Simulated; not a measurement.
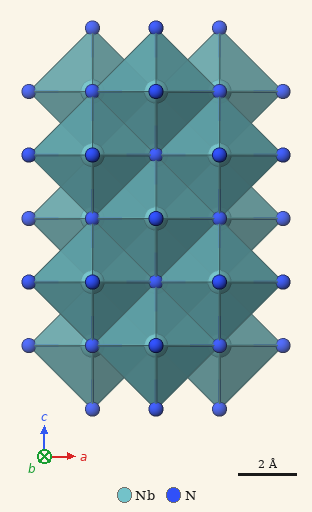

This is the input geometry for a relaxation of crystalline NbN (set up in Fm-3m). The picture is a polyhedral view of the conventional cell (4 times the calculation's cell), repeated 1 × 1 × 2 with one cell outlined, seen along the b axis. Lengths and directions refer to the drawn axes.

Case: relaxed at 18 GPa.

Theory: DFT PBE, scalar-relativistic, plane waves, PAW.

Input
```yaml
crystal:
  lattice:
    - [0.0, 2.1955313925, 2.1955313925]
    - [2.1955313925, 0.0, 2.1955313925]
    - [2.1955313925, 2.1955313925, 0.0]
  atoms:
    - { symbol: Nb, position: [0.5, 0.5, 0.5] }
    - { symbol: "N", position: [0.0, 0.0, 0.0] }
basis:
  ecutwfc: 420
kpoints:
  mp_grid: { grid: [16, 16, 16] }
hamiltonian:
  xc: pbe
scf:
  occupations: { method: fermi_dirac, width: 0.15 }
output:
  forces: true
  stress: true
  eigenvalues: true
relax:
  adjacent_minimum: "off"
  f_tol: 0.001
  max_steps: 60
  cell: { stress_tol: 0.02, p_target: 18.0 }
```

Launched with:
```bash
dft run input.yaml --threads 1 --pin off --max-ram 3072MiB --backend cpu --events-out ev --progress --plain --runs-dir out
```

### Where does the relaxation end?

No atom moves by more than 0.005 Å relative to the cell. The volume changes by −3.0 %, with a = b = c 4.391 → 4.346 Å (−1.0 %). Near-neighbour distances that change, for instance: Nb1–Nb1 3.105 → 3.073 Å, Nb1–N2 2.196 → 2.173 Å. The space group stays Fm-3m (No. 225). Over 4 accepted moves (6 points after the start) the energy rises by 49.3 meV per cell of the calculation. With the target pressure of 18 GPa, the enthalpy E + pV changes by −22.6 meV per cell of the calculation. All forces vanish by symmetry, so only the cell relaxes. The pressure goes from 7.00 to 18.00 GPa. At 2 points the geometry stayed and the basis and grid were re-selected for the new cell (energy shift of 1.5 meV per cell of the calculation at most each time). Cost: 9.3 s on 1 thread of AMD EPYC 9R45 96-Core Processor (Zen 5), on a shared host, peak memory 0.45 GiB.

The end point in the same view:

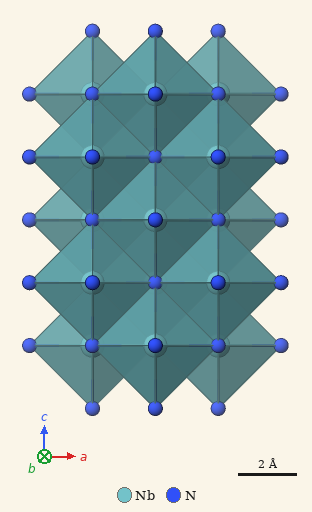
